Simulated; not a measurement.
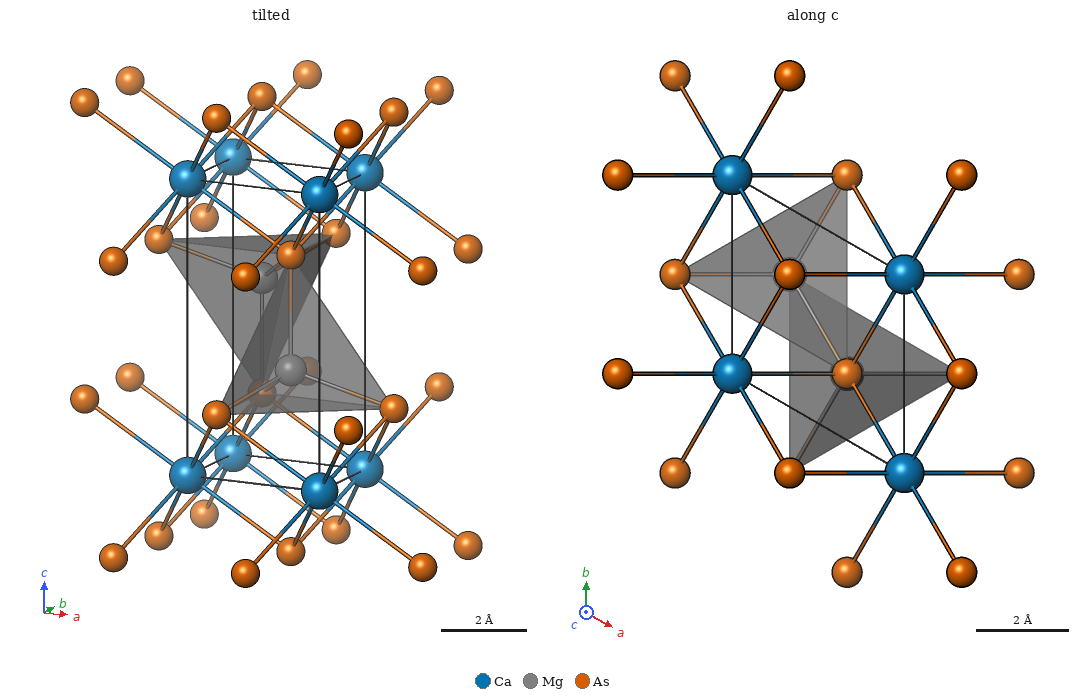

The figure gives a polyhedral picture of the atoms, viewed slightly off an axis and along the c axis. One conventional unit cell is framed, with atoms on its boundary repeated. Some atoms of the next cells are drawn as well.

The box has a = 4.34 Å, b = 4.34 Å, c = 7.03 Å, α = 90.00°, β = 90.00°, γ = 120.00°.

Connected in the drawing: As–Ca up to 3.84 Å, As–Mg up to 3.32 Å (cut-off distances).

The composition is CaMg₂As₂.

Give the space group.

P-3m1 (No. 164), with Ca on 1a, Mg on 2d and As on 2d.

Structure type?

CaAl₂Si₂ type.

What does the coordination shell of Mg look like?

Each Mg has four As in a tetrahedral arrangement at about 2.6 to 2.7 Å.

To which atoms is each Ca bonded?

Each Ca has six As in an octahedral arrangement at about 3.0 Å.

What is the topology of the bonding, in broad terms?

With all bonds counted the structure is a three-dimensional framework. Leaving out the bonds to Ca, what remains is MgAs layers parallel to (001).

Name the polyhedra and say how they connect.

The polyhedra are MgAs4 tetrahedra; they share corners and edges.

The model was built from a structure as deposited in the Crystallography Open Database. The geometry is the end of a relaxation with the program, DFT, PBEsol, plane waves, PAW.

Cost: the PBEsol relaxation behind this (5 atoms in its input) needed 13 s of wall time on 2 threads of AMD EPYC 7R13 (Zen 3), with a peak memory of 0.58 GiB. Command: `dft run input.yaml --threads 2 --pin off --max-ram 29491MiB --backend cpu --events-out ev --progress --plain --runs-dir out`. The host was shared with other jobs. The program was a development build.
